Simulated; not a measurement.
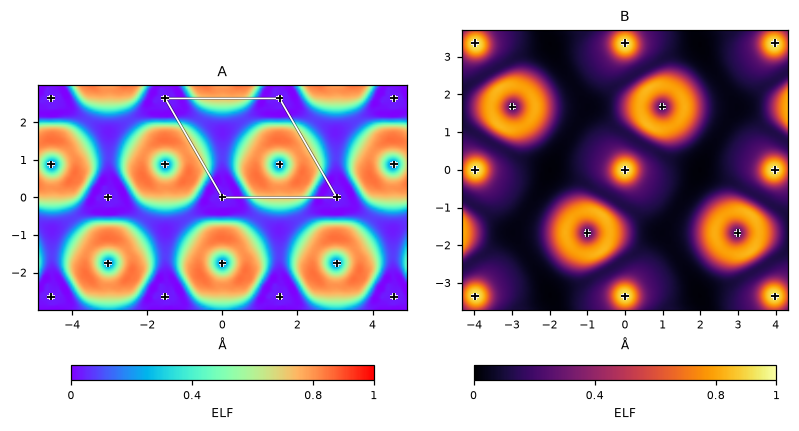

The ELF of 2 systems, each on a plane through atoms (crosses mark nuclei in the plane).

Level of theory: Kohn-Sham DFT of a periodic cell, BLYP, built-in PAW.

System 1: CuO, the (011̄) plane of the conventional cell. Space group Cccm; a structure from a database of computed crystals, not necessarily the ambient phase; computed pressure about 7 GPa in this cell.

System 2: Al2O3, the (001) plane of the conventional cell. Space group R3m; a structure from a database of computed crystals, not necessarily the ambient phase.

```
CELL_PARAMETERS angstrom
3.04650 0.00000 0.00000
-1.52325 2.63834 0.00000
0.00000 0.00000 17.65427
ATOMIC_POSITIONS crystal
Al 0.00000 0.00000 0.30691
Al 0.66667 0.33333 0.64024
Al 0.33333 0.66667 0.97357
Al 0.66667 0.33333 0.14032
Al 0.33333 0.66667 0.47365
Al 0.00000 0.00000 0.80699
O 0.00000 0.00000 0.19330
O 0.66667 0.33333 0.52664
O 0.33333 0.66667 0.85997
O 0.33333 0.66667 0.08457
O 0.00000 0.00000 0.41790
O 0.66667 0.33333 0.75124
O 0.66667 0.33333 0.30523
O 0.33333 0.66667 0.63856
O 0.00000 0.00000 0.97190
```

Q: Match each panel to its system.

A: Panel A is system 2, Al2O3: the plane holds Al and O. Al–O (1.76 Å): the ELF peaks at about 0.85 in the valence shell of O, 0.7 Å from its nucleus, and is about 0.80 at the midpoint. Panel B is system 1, CuO: the plane holds Cu and O. Cu–O (1.95 Å): the ELF peaks at about 0.85 in the valence shell of O, 0.6 Å from its nucleus, and is about 0.20 at the midpoint (no localised pair shows between them).

Time and hardware: of two timed runs behind this (inputs of 4 to 5 atoms), the shorter needed 2.9 s of wall time and the longer 45 s, on 2 threads of Arm Neoverse V1. Among them: BLYP cell relaxation, 45 s. Launch command: `dft run input.yaml --threads 2 --pin off --max-ram 5632MiB --backend cpu --events-out ev --progress --plain --runs-dir out`. The hosts were shared, so the times are rough. The program was a development build.
